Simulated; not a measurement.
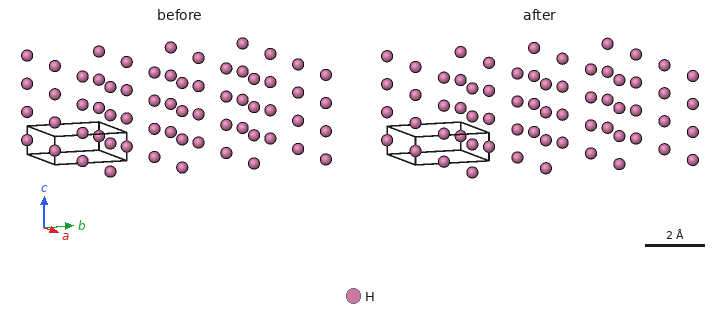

Left: a symmetric starting cell of H. Right: the same structure after one change, at the same scale. A ball-and-stick model of the cell of the calculation, repeated 3 × 3 × 4 with one cell outlined, seen slightly off an axis.

These are results of an electronic-structure code, DFT PBE, scalar-relativistic, plane waves, PAW, not measurements. Set-up: plane-wave cutoff 420 eV; k-point mesh 14 × 14 × 34; occupations gaussian; smearing width 0.05 eV; no spin polarisation.

What was changed?

The cell is strained by −0.7 % along c and +2.3 % across it (volume +4.0 %), the atoms keeping their fractional coordinates. No relaxation follows. The starting cell wasn't computed here and needn't be at equilibrium, so the pressure needn't be due to the change alone.

What does the change do?

The space group stays P4/mmm (No. 123). The pressure is 2.4 GPa (not all of it need come from the change, since the unchanged cell can be under pressure at this level too). The principal stresses (compression positive) are 3.2 GPa along c and 2.0 GPa across it. All forces vanish by symmetry.

Time and hardware: the PBE single point behind this took 2 s on one thread (processor not recorded). The program was a development build.
